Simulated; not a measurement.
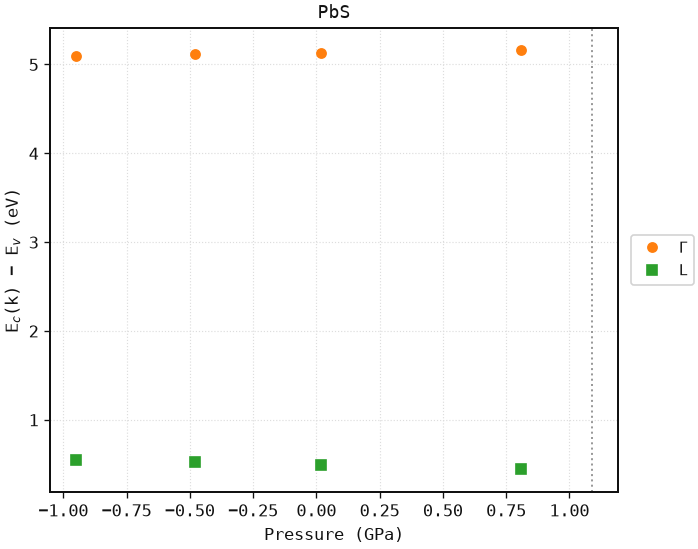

Lowest conduction level at Γ, counted from the valence-band top at L, and the lowest one over the whole k mesh, at L. One run is left out (dotted line).

System: rocksalt PbS, space group Fm-3m, 2 atoms in the primitive cell. The cell is scaled uniformly. Computed with an electronic-structure code: PBE, built-in PAW set, no spin polarisation, no spin-orbit coupling, 8×8×8 k mesh, 420 eV cutoff, Fermi-Dirac smearing of 0.01 eV.

| pressure | Γ (eV) | L (eV) | volume (Å³/atom) |
| --- | --- | --- | --- |
| −0.9 GPa | 5.09 | 0.55 | 27.63 |
| −0.5 GPa | 5.11 | 0.52 | 27.37 |
| 0.0 GPa | 5.13 | 0.49 | 27.11 |
| 0.8 GPa | 5.16 | 0.44 | 26.72 |

### Estimate the values at 1.1 GPa.

Fits through the other points give 5.18 eV at Γ and 0.43 eV at L (straight lines). The run itself gives 5.17 and 0.43 eV, within 0.01 eV of the estimates.

### What are the pressure coefficients?

Straight lines through the points have slopes of +39 at Γ and −62 at L (meV per GPa).

Spin-orbit coupling is left out, which matters for Pb and can close so small a gap.

Timing: 5 timed runs behind this (inputs of 2 atoms) needed 2.6 to 3.2 s of wall time each (median 2.9 s), on one thread of Intel Xeon Platinum 8488C (Sapphire Rapids), where recorded. Some hosts were shared with other jobs. The program was a development build.
